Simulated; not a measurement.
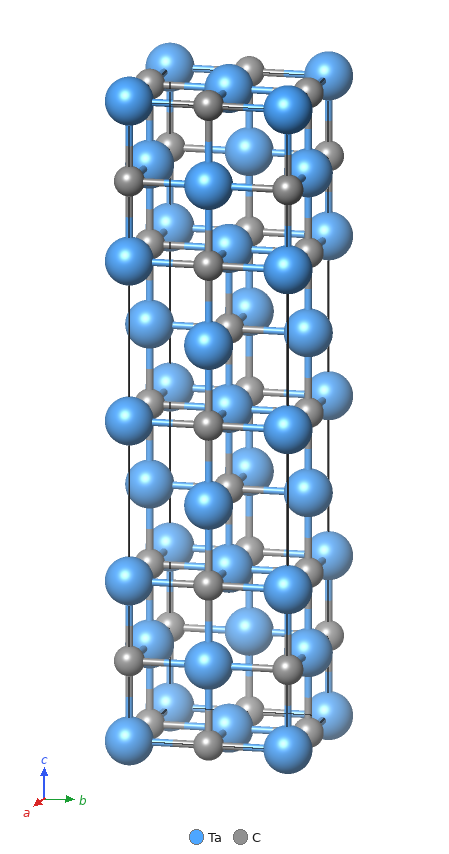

Drawn in the ball-and-stick manner and seen slightly off an axis. One conventional unit cell is framed, with atoms on its boundary repeated.

The composition is Ta4C3.

Describe the environment of the C atoms.

Six Ta in an octahedral arrangement.

Does the bonding give isolated units, chains, sheets or a framework?

The bonds build a three-dimensional framework.

The structure comes from a structure listed in the Materials Project. The cell was then strained or its atoms displaced on purpose. It was run through an electronic-structure code as a DFT input.

At this level of theory the run's own cell isn't at rest (force components up to 1.2 eV/Å), so its distances can differ from those at equilibrium, the more so the softer the solid.

Timing: the r2SCAN single point behind this (14 atoms in its input) needed 1.9 min of wall time on 2 threads of virtual AMD Turin (Zen 5), with a peak memory of 1.8 GiB. The host was shared, so the time is rough. The program was a development build.
